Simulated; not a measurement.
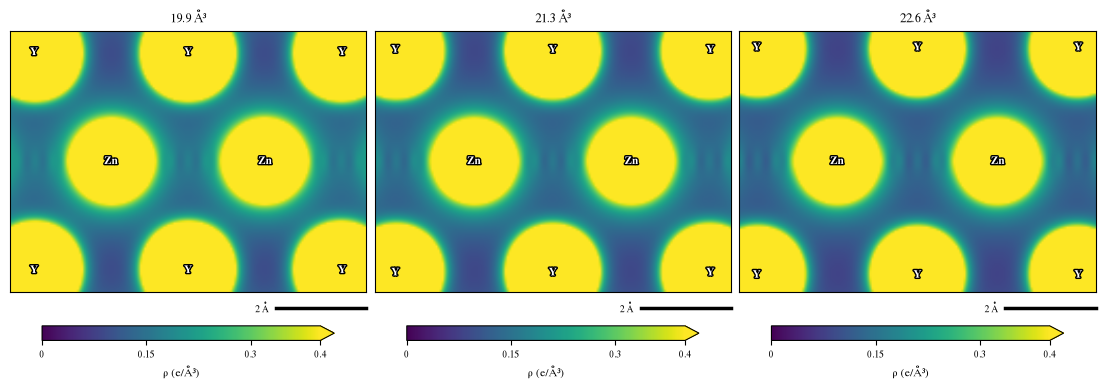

YZn. The valence charge density (pseudo) of cells scaled evenly to different volumes (given per atom above each panel), on the (101) plane of each (indices in the axes of the cell below), at one length scale and on one colour scale.

Computed without spin polarisation.

Method: DFT r2SCAN, scalar-relativistic, plane waves, PAW.

Core electrons are frozen (PAW), and the valence fields are smoothed inside the atomic spheres.

The largest cell:

```
Y Zn
1.0
     3.59988    0.00000    0.00000
     0.00000    3.59988    0.00000
     0.00000    0.00000    3.59988
Y Zn
1 1
Direct
  0.00000 0.00000 0.00000
  0.50000 0.50000 0.50000
```

| volume (Å³/atom) | Y–Zn contact in the plane (Å) | ρ at its midpoint (e/Å³) | pressure (GPa) | 
| --- | --- | --- | --- |
| 19.93 | 2.958 | 0.174 | 10.8 | 
| 20.61 | 2.991 | ? | ? | 
| 21.29 | 3.024 | 0.159 | 4.6 | 
| 22.65 | 3.087 | 0.145 | 0.0 | 
| 23.33 | 3.118 | 0.139 | −1.8 | 

> Estimate the missing row, and compare with the calculation.

Over the known rows ln ρ falls by 1.41 per Å of Y–Zn distance (a least-squares line), which gives 0.166 e/Å³ at 2.991 Å; the calculation gives 0.166 e/Å³. For the pressure, a straight line in volume between the neighbouring rows gives 7.7 GPa; the calculation gives 7.5.

Time and hardware: 5 timed runs behind this (r2SCAN single point; inputs of 2 atoms) took 9.2 to 31 s of wall time each (median 9.8 s), on one thread of Arm Neoverse V2. Launch command: `dft run input.yaml --threads 1 --pin off --max-ram 2560MiB --backend cpu --events-out ev --progress --plain --runs-dir out`. The hosts were shared, so the times are rough. The program was a development build.
